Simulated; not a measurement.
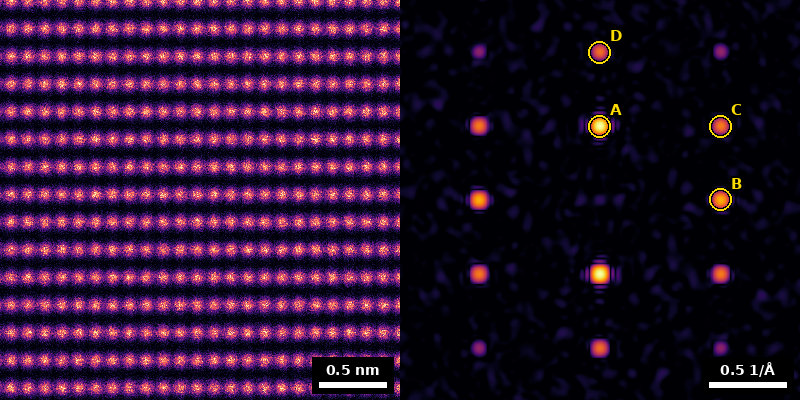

HAADF-like image of Co (Fm-3m, No. 225) along [211]. Simulated incoherent Z contrast: every atom adds Z^1.7 spread by a probe of 0.84 Å full width; channelling and multiple scattering are left out. Shot noise was added. Structure: a calculation's starting geometry.

The right panel is the modulus of the image's Fourier transform on a logarithmic scale.

a = 3.590 Å, b = 3.590 Å, c = 3.590 Å, α = 90.00°, β = 90.00°, γ = 90.00°

Index the marked spots and give their plane spacings (the zone axis points at the viewer; indices equivalent by symmetry, or all signs reversed, are as good).

A: (1 -1 -1), d = 2.07 Å; B: (0 -2 2), d = 1.27 Å; C: (1 -3 1), d = 1.08 Å; D: (2 -2 -2), d = 1.04 Å. A and B enclose 90°, and every spot obeys the zone law hu + kv + lw = 0 for [211].

Time and hardware: the calculation behind this (2 atoms in its input) took 26 s of wall time on 2 threads (processor not recorded). The program was a development build.
